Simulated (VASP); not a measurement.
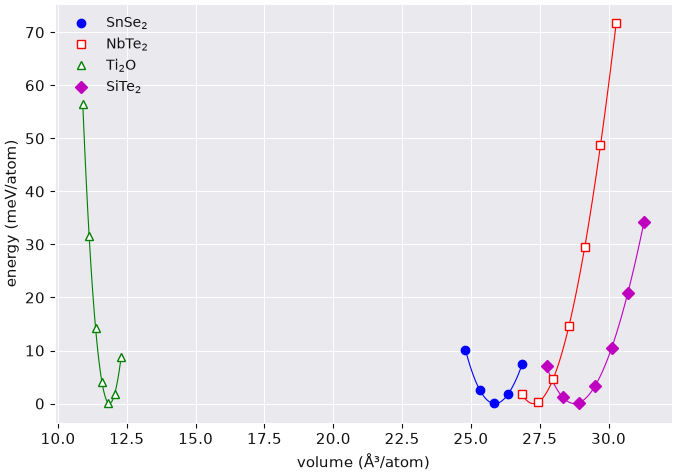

The figure shows the energy against volume, with one curve for each compound, for NbTe₂, SiTe₂, SnSe₂ and Ti₂O (all in space group P-3m1 (No. 164)).

Method: plane-wave DFT, no spin polarisation; energies at scaled volumes of the given cell, shape and fractions fixed, counted from the fit's minimum, third-order Birch-Murnaghan fit (VASP 6.6.1). Level: PBEsol.

```
    setting                                 value
 potentials  VASP PAW PBE potentials, recommended
wave cutoff                                520 eV
```

Settings that differ: SnSe2: k mesh 8×8×4, occupations Gaussian, smearing width 0.02 eV; NbTe2: k mesh 8×8×4, occupations Fermi–Dirac, smearing width 0.05 eV; Ti2O: k mesh 10×10×6, occupations Fermi–Dirac, smearing width 0.05 eV; SiTe2: k mesh 8×8×4, occupations Fermi–Dirac, smearing width 0.05 eV.

Order the curves by fitted equilibrium volume, smallest first.

Ti₂O 11.869, SnSe₂ 25.872, NbTe₂ 27.274, SiTe₂ 28.765 Å³/atom.

Order the curves by fitted bulk modulus, smallest first.

SiTe₂ 58.1, SnSe₂ 67.4, NbTe₂ 84.0, Ti₂O 197.3 GPa.

Note: the atomic fractions, and in a volume scan the shape, are frozen while scaling, which makes layered, chain and framework solids too stiff.

The computed values:

SnSe₂:
```csv
volume (Å³/atom),energy (meV/atom)
24.80,10.18
25.32,2.63
25.83,0.01
26.35,1.78
26.87,7.45
```

NbTe₂:
```csv
volume (Å³/atom),energy (meV/atom)
26.85,1.78
27.42,0.21
27.99,4.72
28.56,14.68
29.13,29.51
29.71,48.67
30.28,71.71
```

Ti₂O:
```csv
volume (Å³/atom),energy (meV/atom)
10.90,56.52
11.13,31.55
11.36,14.31
11.60,4.05
11.83,0.09
12.06,1.82
12.29,8.69
```

SiTe₂:
```csv
volume (Å³/atom),energy (meV/atom)
27.75,7.01
28.34,1.20
28.93,0.16
29.52,3.39
30.11,10.41
30.70,20.82
31.29,34.23
```

Wall-clock times with 3 atoms in the input: PBEsol single point (3 runs), 22 to 48 s each; PBEsol equation of state (26 runs), 20 s to 5.6 min each. They ran on one MPI rank of various Intel Xeon processors. Launch command: `mpirun -np 1 vasp_std > vasp.out`. Each time covers all that its run computed. The hosts were shared, so the times are rough.
